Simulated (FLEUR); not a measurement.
# Yb: 6 runs along one coordinate

System: Yb (2 atoms in the cell).
Method: Kohn-Sham DFT of a periodic cell, PBE, all-electron, spin-polarised (FLEUR MaX-R8.1 (later development tree)).

The 6 runs differ only in the geometry, by an even scaling of the cell at fixed fractional positions. The structure derives from an entry of the Crystallography Open Database.

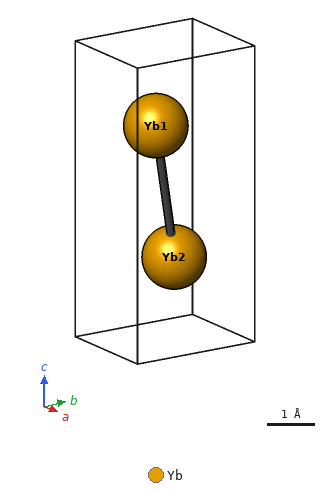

Figure 1. The structure of run 4 (ball-and-stick view of the cell of the calculation, seen slightly off an axis; atoms are numbered from 1 in the order of the input).

## Input of run 4
```
<?xml version="1.0" encoding="UTF-8" standalone="no"?>
<fleurInput fleurInputVersion="0.39">
   <comment>
      Yb                                                                                                  
   </comment>
   <calculationSetup>
      <cutoffs Kmax="4.1" Gmax="12.7" GmaxXC="12.7" numbands="0"/>
      <scfLoop itmax="60" minDistance="0.00001" maxIterBroyd="15" imix="Anderson" alpha="0.05" precondParam="0.0" spinf="2.0" sdNocoIR="T"/>
      <coreElectrons ctail="T" frcor="F" kcrel="0" coretail_lmax="0"/>
      <xcFunctional name="pbe" relativisticCorrections="F"/>
      <magnetism jspins="2"/>
      <soc l_soc="F" theta="0.0" phi="0.0" spav="F"/>
      <expertModes spex="0" secvar="F"/>
      <geometryOptimization l_f="F" forcealpha="1.0" forcemix="BFGS" epsdisp="0.0005" epsforce="0.0002"/>
      <ldaU l_linMix="F" mixParam="0.05" spinf="1.0"/>
   </calculationSetup>
   <cell>
      <bzIntegration valenceElectrons="48.0" mode="hist" fermiSmearingEnergy="0.00183747">
         <kPointListSelection listName="default-1"/>
         <!-- k-points included here -->
         <xi:include xmlns:xi="http://www.w3.org/2001/XInclude" href="kpts.xml"> </xi:include>
      </bzIntegration>
      <!-- symmetry operations included here -->
      <xi:include xmlns:xi="http://www.w3.org/2001/XInclude" href="sym.xml"> </xi:include>
      <bulkLattice scale="1.0066227096">
         <bravaisMatrix>
            <row-1>    7.3319483908355396     0.0000000000000000     0.0000000000000000</row-1>
            <row-2>   -3.6659741954177698     6.3496535656182953     0.0000000000000000</row-2>
            <row-3>    0.0000000000000000     0.0000000000000000    12.0676020590831392</row-3>
         </bravaisMatrix>
      </bulkLattice>
   </cell>
   <atomSpecies>
      <species name="Ytterbium 1.000" element="Yb" atomicNumber="70">
         <mtSphere radius="2.66" gridPoints="879" logIncrement="0.015"/>
         <atomicCutoffs lmax="11" lnonsphr="8"/>
         <electronConfig flipSpins="F">
            <coreConfig>(1s1/2) (2s1/2) (2p1/2) (2p3/2) (3s1/2) (3p1/2) (3p3/2) (4s1/2) (3d3/2) (3d5/2) (4p1/2) (4p3/2) (4d3/2) (4d5/2)</coreConfig>
            <valenceConfig>(5s1/2) (5p1/2) (5p3/2) (6s1/2) (4f5/2) (4f7/2)</valenceConfig>
         </electronConfig>
         <energyParameters s="6" p="5" d="5" f="4"/>
         <lo type="SCLO" l="0" n="5" eDeriv="0"/>
         <lo type="HELO" l="1" n="6" eDeriv="0"/>
         <lo type="HELO" l="1" n="6" eDeriv="1"/>
         <lo type="SCLO" l="2" n="5" eDeriv="2"/>
         <lo type="SCLO" l="3" n="4" eDeriv="2"/>
      </species>
   </atomSpecies>
   <atomGroups>
      <atomGroup species="Ytterbium 1.000">
         <relPos label="                   1">-1.000/3.000 1.000/3.000 -1.000/4.000</relPos>
         <relPos label="                   2">1.000/3.000 -1.000/3.000 1.000/4.000</relPos>
         <force calculate="T" relaxXYZ="TTT"/>
      </atomGroup>
   </atomGroups>
   <output dos="F" band="F" slice="F">
      <checks vchk="F" cdinf="F"/>
      <bandDOS minEnergy="-.5*Htr" maxEnergy="0.5*Htr" sigma="0.015" storeEVData="T"/>
      <vacuumDOS vacdos="F" integ="F" star="F" nstars="0" locx1="0.0" locy1="0.0" locx2="0.0" locy2="0.0" nstm="0" tworkf="0.0"/>
      <unfoldingBand unfoldBand="F" supercellX="1" supercellY="1" supercellZ="1"/>
      <plotting iplot="0" polar="F">
         <plot TwoD="T" vec1="  1.0  0.0  0.0" vec2="  0.0  1.0  0.0" vec3="  0.0  0.0  1.0" zero="  0.0  0.0  0.0" file="plot"/>
      </plotting>
      <chargeDensitySlicing numkpt="0" minEigenval="0.0" maxEigenval="0.0" nnne="0" pallst="F"/>
      <specialOutput eonly="F"/>
      <moessbauerParams electricFieldGradient="T" isomerShift="T" coreHyperfine="T" valenceHyperfine="T"/>
      <magneticCircularDichroism mcd="F" energyLo="-10.0" energyUp="0.0"/>
   </output>
  <!-- We include the file relax.xml here to enable relaxations (see documentation) -->
  <xi:include xmlns:xi="http://www.w3.org/2001/XInclude" href="relax.xml"> <xi:fallback/> </xi:include>
</fleurInput>
```

Command:
```bash
inpgen -f crystal.txt -profile fastHighL; fleur_MPI -warn_only
```

Lattice vectors (Å) and fractional positions of run 4:
```
   3.905595    0.000000    0.000000
  -1.952798    3.382345    0.000000
   0.000000    0.000000    6.428192
Yb  0.666667  0.333333  0.750000
Yb  0.333333  0.666667  0.250000
```

Run 3 has the same physical settings and fractional positions; its lattice vectors (Å) are:
```
   3.879900    0.000000    0.000000
  -1.939950    3.360092    0.000000
   0.000000    0.000000    6.385900
```

## Results, with one run withheld

| run | volume per atom (Å³) | free energy per atom, from the lowest run given (meV) |
| --- | --- | --- |
| 1 | 39.128 | 0.00 |
| 2 | 40.793 | 18.00 |
| 3 | 41.626 | ? |
| 4 | 42.458 | 40.27 |
| 5 | 43.291 | 52.73 |
| 6 | 44.123 | 66.04 |

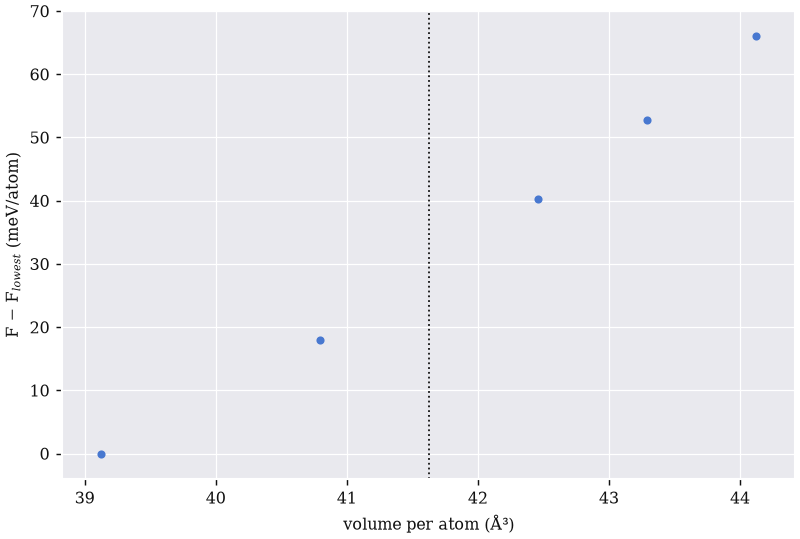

Figure 2. Free energy per atom of the runs given; the dotted line marks run 3.

What should run 3 give?

A cubic polynomial in V^(−2/3) (the Birch–Murnaghan form), fitted to the 5 runs given, misses them by at most 0.02 meV per atom. With x = V^(−2/3) − 0.08290 Å⁻², it reads F = 32.31 − 10424 x + 5.4582e+05 x² − 3.1263e+06 x³ (meV per atom). At run 3 it gives 28.65 meV per atom, and the run itself gives 28.63. The fit has no minimum inside this range.

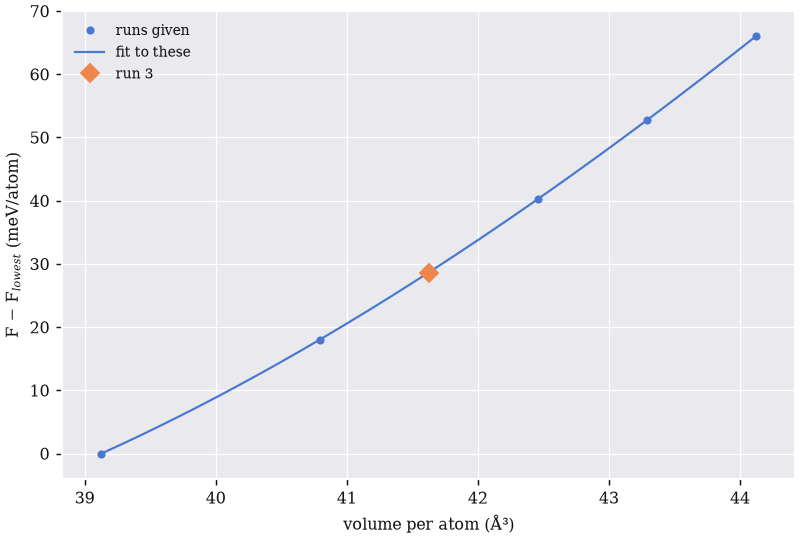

Figure 3. The fit and the withheld run.

## Output (run 3)
```
Welcome to FLEUR        (www.flapw.de)
      MaX-Release 8.1          (www.max-centre.eu)

 ========== k-point set info ==========
 Selected k-point list: default-1
 k-point list type: mesh
 8 x 8 x 4
 Number of k points: 30

 ------------Calculation Setup---------------------------
 Number of MPI-tasks      :            1
 Number of PE/node        :            1
 Number of OMP-threads    :            1
 Most efficient MPI parallelization for:
           1           2           3           5           6          10          15          30
 Additional eigenvalue parallelization possible
 Number of basis functions:          738
 Approximate size of matrices (H+S) per k-point:         0.008 GB
 --------------------------------------------------------

 Iteration:     1   Distance:      65.09220022 me/bohr^3

 Iteration:     2   Distance:      12.90152494 me/bohr^3

 Iteration:     3   Distance:       9.80681652 me/bohr^3

 Iteration:     4   Distance:      21.58681467 me/bohr^3

 Iteration:     5   Distance:      14.78706151 me/bohr^3

 Iteration:     6   Distance:       5.30581090 me/bohr^3

 Iteration:     7   Distance:       8.52086611 me/bohr^3

 Iteration:     8   Distance:       5.70899133 me/bohr^3

 Iteration:     9   Distance:       4.97551261 me/bohr^3

 Iteration:    10   Distance:       4.79305250 me/bohr^3

 Iteration:    11   Distance:       2.67710576 me/bohr^3

 Iteration:    12   Distance:       2.67615139 me/bohr^3

 Iteration:    13   Distance:       2.31783113 me/bohr^3

 Iteration:    14   Distance:       2.30942380 me/bohr^3

 Iteration:    15   Distance:       4.21464289 me/bohr^3

 Iteration:    16   Distance:       0.36183057 me/bohr^3

 Iteration:    17   Distance:       0.33666304 me/bohr^3

 Iteration:    18   Distance:       0.08102551 me/bohr^3

 Iteration:    19   Distance:       0.14735359 me/bohr^3

 Iteration:    20   Distance:       0.06293784 me/bohr^3

 Iteration:    21   Distance:       0.02577438 me/bohr^3

 Iteration:    22   Distance:       0.00931341 me/bohr^3

 Iteration:    23   Distance:       0.00143595 me/bohr^3

 Iteration:    24   Distance:       0.00551884 me/bohr^3

 Iteration:    25   Distance:       0.00125247 me/bohr^3

 Iteration:    26   Distance:       0.00077408 me/bohr^3

 Iteration:    27   Distance:       0.00027130 me/bohr^3

 Iteration:    28   Distance:       0.00009076 me/bohr^3

 Iteration:    29   Distance:       0.00002921 me/bohr^3

 Iteration:    30   Distance:       0.00001213 me/bohr^3

 Iteration:    31   Distance:       0.00000959 me/bohr^3

 ********************************************************************
 Run finished successfully
 Stop message:
   Structural relaxation: Done
 ********************************************************************
```

Wall time of the runs with 2 atoms in the input: PBE equation of state (5 runs), 4.6 to 5.6 min each; PBE single point, 7.8 min. They ran on one thread of Arm Neoverse V1. The times give a sense of scale, and aren't a controlled comparison. The hosts were shared with other jobs.
